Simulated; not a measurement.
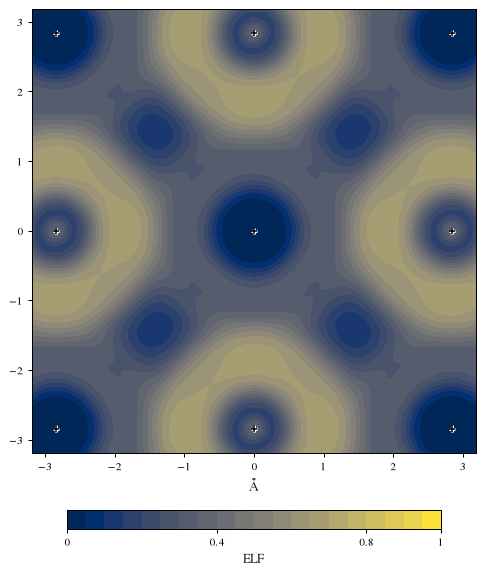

The ELF on a plane through atoms (crosses mark nuclei in the plane).

Computed with an electronic-structure code, Kohn-Sham DFT of a periodic cell, PBEsol, built-in PAW.

Candidates:
A. TiCo, a = 2.94 Å, b = 2.94 Å, c = 2.94 Å, α = 90.00°, β = 90.00°, γ = 90.00°. Space group Pm-3m; a structure from a database of computed crystals, not necessarily the ambient phase; spin-polarised.
B. SnAs, a = 5.68 Å, b = 5.68 Å, c = 5.68 Å, α = 90.00°, β = 90.00°, γ = 90.00°. Space group Fm-3m.

### Which candidate gave the map?

Candidate B: SnAs on the (010) plane of the conventional cell, which holds Sn and As. Sn–As (2.84 Å): the ELF is about 0.55 at the midpoint.

Run times: of two timed runs behind this, the shorter took 1.4 s of wall time and the longer 6.7 s, on 2 threads of AMD EPYC 9R45 (Zen 5) or Intel Xeon 6975P-C (Granite Rapids). Shared hosts; development build.
